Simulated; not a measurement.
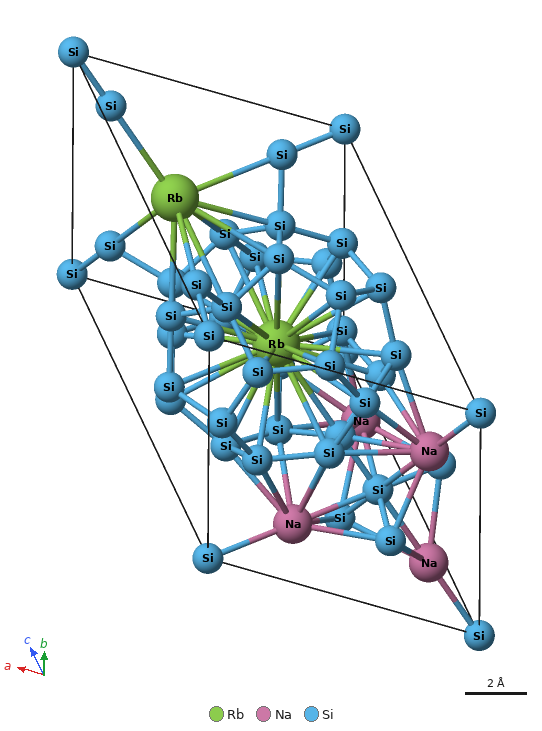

The image is a ball-and-stick drawing of a crystal, viewed from a general direction. The unit cell is outlined; an atom on or near a face, edge or corner is repeated at each equivalent position.

Lattice: a = 10.48 Å, b = 10.48 Å, c = 10.48 Å, α = 60.00°, β = 60.00°, γ = 60.00°.

Contacts drawn as bonds: Na–Si up to 3.60 Å, Rb–Si up to 4.30 Å, Si–Si up to 2.58 Å (cut-off distances).

The composition is RbNa₂Si₁₇.

> State the lattice type.

Face-centred cubic.

> Which atoms are bonded to Rb?

28 Si at about 4.0 Å.

> Describe the bonded network.

The bonds build a three-dimensional framework.

The structure comes from a structure listed in the Materials Project. Earlier steps of the study may have refined or changed the cell and positions. It was set up as input for a calculation with the program.

Run time: the run behind this (40 atoms in its input) lasted 3.7 s of wall time on one thread of Arm Neoverse V1. The host was shared, so the time is rough. The program was a development build.
